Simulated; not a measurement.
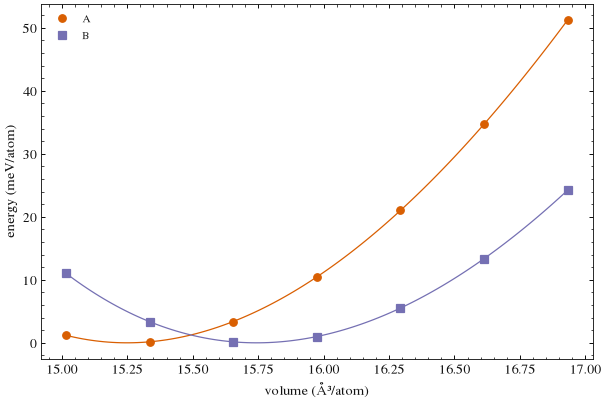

The figure compares two calculations of the energy against volume, each curve from its own zero. The first is for CaC₂, space group I4/mmm (No. 139).

The cell holds 3 atoms.

Method: plane-wave DFT, no spin polarisation; energies at scaled volumes of the given cell, shape and fractions fixed, counted from the fit's minimum, third-order Birch-Murnaghan fit. Level: PBEsol.

k mesh 10×10×10; occupations Fermi–Dirac; smearing width 0.05 eV; potentials built-in PAW; wave cutoff 420 eV; density cutoff 1680 eV.

In the second, the level changes from PBEsol to LDA. The second calculation uses k mesh 10×10×10.

Q: Which of A and B is the second calculation, and what did the change do?

A: A. The equilibrium volume falls from 15.74 to 15.25 Å³/atom (−3.1 %) and the bulk modulus rises from 97.3 to 104.7 GPa (+7.6 %).

For both, limits of the calculation: the atomic fractions, and in a volume scan the shape, are frozen while scaling, which makes layered, chain and framework solids too stiff.

V0 and the bulk modulus come from third-order Birch–Murnaghan fits.

Timing: 16 timed runs behind this (inputs of 3 atoms) took 2 to 29 s of wall time each (median 3.7 s), on 1 to 2 threads of AMD EPYC 7R43 (Zen 3) or Intel Xeon at 2.3 GHz. For example: PBEsol single point (7 runs), 2 to 2.9 s each on 2 threads; LDA equation of state, 29 s on one thread. This isn't a like-for-like benchmark. The hosts were shared, and the program was a development build.
